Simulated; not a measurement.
A series of calculations on ZnAg

### Vibrations

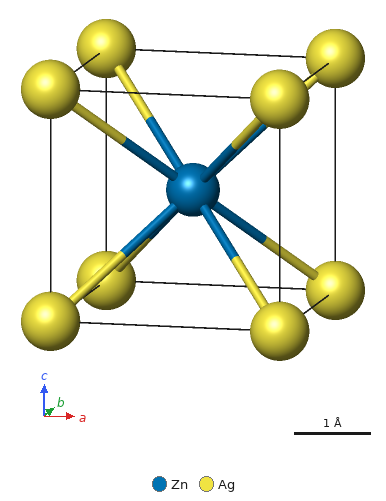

Phonons of crystalline ZnAg, space group Pm-3m (No. 221), at the zone centre. Style: ball-and-stick. Shown: the cell of the calculation, slightly off an axis.

All numbers below come from DFT PBEsol, scalar-relativistic, plane waves, PAW.

Input
```yaml
crystal:
  lattice:
    - [3.1176290049, 0.0, 0.0]
    - [0.0, 3.1176290049, 0.0]
    - [0.0, 0.0, 3.1176290049]
  atoms:
    - { symbol: Zn, position: [0.5, 0.5, 0.5] }
    - { symbol: Ag, position: [0.0, 0.0, 0.0] }
basis:
  ecutwfc: 420
kpoints:
  mp_grid: { grid: [14, 14, 14] }
hamiltonian:
  xc: pbesol
scf:
  occupations: { method: fermi_dirac, width: 0.15 }
output:
  eigenvalues: true
phonons:
  method: dfpt
  eigenvectors: true
```

Run as
```bash
dft run input.yaml --threads 1 --pin off --max-ram 3072MiB --backend cpu --events-out ev --progress --plain --runs-dir out
```

The frequencies depend somewhat on the k-mesh and the smearing.

Q: Give the spectrum at this point.

A: The calculation's cell holds 2 atoms, so there are 3 optical modes, in 1 level. The optical modes span T₁u. No level is unstable.

| level | symmetry | frequency (cm⁻¹) | activity |
| --- | --- | --- | --- |
| 1 | T₁u | 162 | infrared-active |

In this calculation the crystal has no gap, so free carriers would screen its infrared response.

The modes drawn as arrows (one member of each degenerate set):

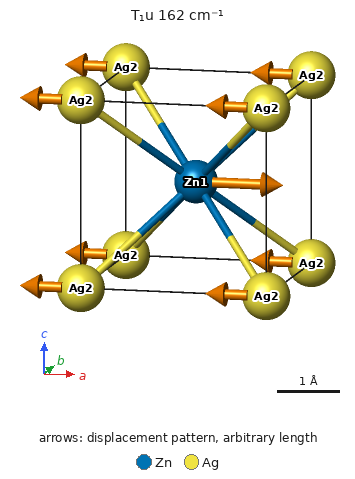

### Vibrations

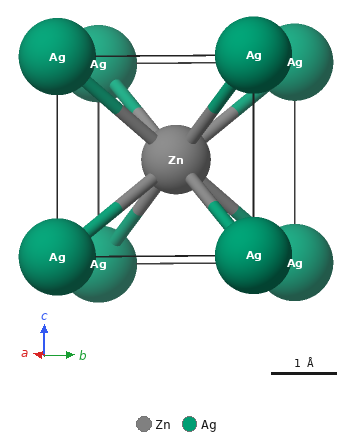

Phonons of crystalline ZnAg at 0.98 times its rest volume, space group Pm-3m (No. 221), at the zone centre. The picture is a ball-and-stick view of the cell of the calculation, seen from a free direction.

Theory: DFT PBEsol, scalar-relativistic, plane waves, PAW. Set-up: plane-wave cutoff 420 eV; k-point mesh 14 × 14 × 14; occupations fermi dirac; smearing width 0.15 eV; no spin polarisation.

The frequencies depend somewhat on the k-mesh and the smearing.

Question: Which optical modes does it have, at what frequencies, and is it stable there?

Answer: The calculation's cell holds 2 atoms, so there are 3 optical modes, in 1 level. The optical modes span T₁u. No level is unstable.

```json
{"level": "1", "symmetry": "T₁u", "frequency (cm⁻¹)": "170", "activity": "infrared-active"}
```

In this calculation the crystal has no gap, so free carriers would screen its infrared response.

The displacement patterns (one member of each degenerate set):

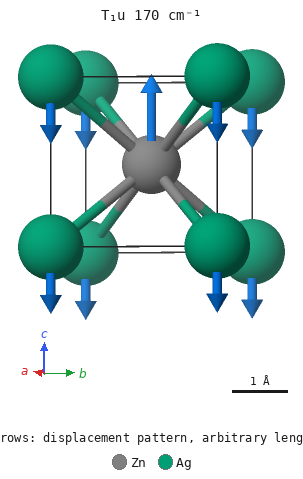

### One mode

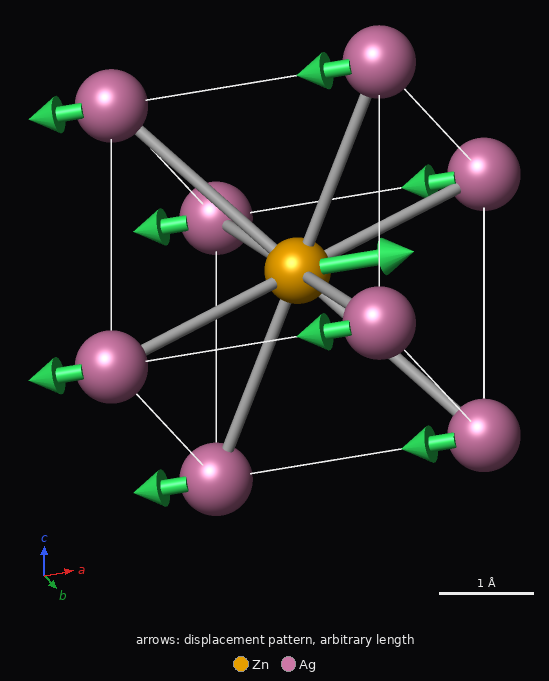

One vibrational mode of crystalline ZnAg relaxed at 6 GPa at the zone centre. Displacements are drawn as green arrows; their common scale and sign are arbitrary. Style: ball-and-stick. Shown: the cell of the calculation, from a free direction.

All numbers below come from DFT PBEsol, scalar-relativistic, plane waves, PAW. Settings: plane-wave cutoff 420 eV; k-point mesh 14 × 14 × 14; occupations fermi dirac; smearing width 0.15 eV; target pressure 6 GPa; no spin polarisation.

The frequencies depend somewhat on the k-mesh and the smearing.

Question: Give the symmetry, activity and frequency of this mode.

Answer: This is the T₁u mode (triply degenerate; one member of the set is drawn) at 22.5 meV, the only optical level, infrared-active by symmetry. The Zn sublattice moves against the Ag sublattice, along a; the kinetic energy is shared as Zn 62 %, Ag 38 %. In this calculation the crystal has no gap, so free carriers would screen its infrared response.

### One mode

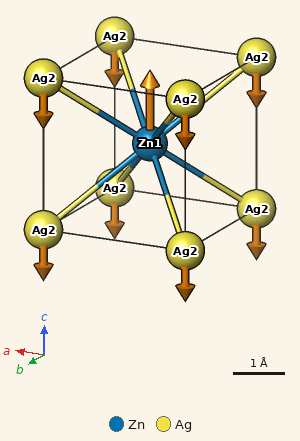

One vibrational mode of a crystal of ZnAg at 1.02 times its rest volume at the zone centre. The orange arrows are the displacements of the atoms (eigenvector over the root of the mass), of arbitrary overall length and sign. The picture is a ball-and-stick view of the cell of the calculation, seen from a free direction.

All numbers below come from DFT PBEsol, scalar-relativistic, plane waves, PAW.

Input
```yaml
crystal:
  lattice:
    - [3.1382761563, 0.0, 0.0]
    - [0.0, 3.1382761563, 0.0]
    - [0.0, 0.0, 3.1382761563]
  atoms:
    - { symbol: Zn, position: [0.5, 0.5, 0.5] }
    - { symbol: Ag, position: [0.0, 0.0, 0.0] }
basis:
  ecutwfc: 420
kpoints:
  mp_grid: { grid: [14, 14, 14] }
hamiltonian:
  xc: pbesol
scf:
  occupations: { method: fermi_dirac, width: 0.15 }
output:
  eigenvalues: true
phonons:
  method: dfpt
  eigenvectors: true
```

Launched with:
```bash
dft run input.yaml --threads 1 --pin off --max-ram 3072MiB --backend cpu --events-out ev --progress --plain --runs-dir out
```

The frequencies depend somewhat on the k-mesh and the smearing.

### Describe the mode and give its frequency.

This is the T₁u mode (triply degenerate; one member of the set is drawn) at 154 cm⁻¹, the only optical level, infrared-active by symmetry. The Zn sublattice moves against the Ag sublattice, along c; the kinetic energy is shared as Zn 62 %, Ag 38 %. In this calculation the crystal has no gap, so free carriers would screen its infrared response.

### Softest mode

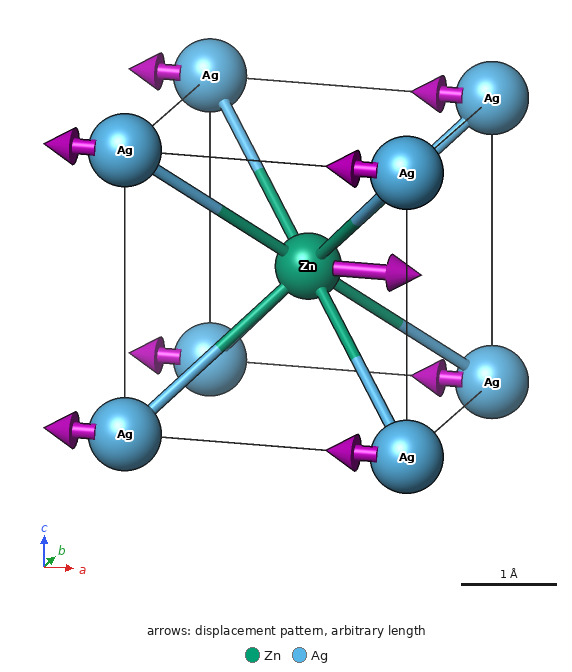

The lowest optical mode of crystalline ZnAg relaxed at 2 GPa, space group Pm-3m (No. 221), at the zone centre. Displacements are drawn as purple arrows; their common scale and sign are arbitrary. A ball-and-stick model of the cell of the calculation, seen slightly off an axis.

These are results of an electronic-structure code, DFT PBEsol, scalar-relativistic, plane waves, PAW, not measurements.

Input file:
```yaml
crystal:
  lattice:
    - [3.1005091178, 0.0, 0.0]
    - [0.0, 3.1005091178, 0.0]
    - [0.0, 0.0, 3.1005091178]
  atoms:
    - { symbol: Zn, position: [0.5, 0.5, 0.5] }
    - { symbol: Ag, position: [0.0, 0.0, 0.0] }
basis:
  ecutwfc: 420
kpoints:
  mp_grid: { grid: [14, 14, 14] }
hamiltonian:
  xc: pbesol
scf:
  occupations: { method: fermi_dirac, width: 0.15 }
output:
  eigenvalues: true
phonons:
  method: dfpt
  eigenvectors: true
```

Command:
```bash
dft run input.yaml --threads 1 --pin off --max-ram 3072MiB --backend cpu --events-out ev --progress --plain --runs-dir out
```

The frequencies depend somewhat on the k-mesh and the smearing.

> Is this crystal at a minimum with respect to the drawn distortion?

Yes: this softest mode has a real frequency, and so have all others here. That speaks for this wave vector alone: the rest of the zone isn't judged here. This is the T₁u mode (triply degenerate; one member of the set is drawn) at 20.9 meV, the only optical level, infrared-active by symmetry. The Zn sublattice moves against the Ag sublattice, along a; the kinetic energy is shared as Zn 62 %, Ag 38 %. In this calculation the crystal has no gap, so free carriers would screen its infrared response.

Run times: 5 timed runs behind this (PBEsol phonon) took 45 to 49 s of wall time each (median 46 s), on one thread of Arm Neoverse V1 or Arm Neoverse V2. The hosts were shared, so the times are rough. The program was a development build.
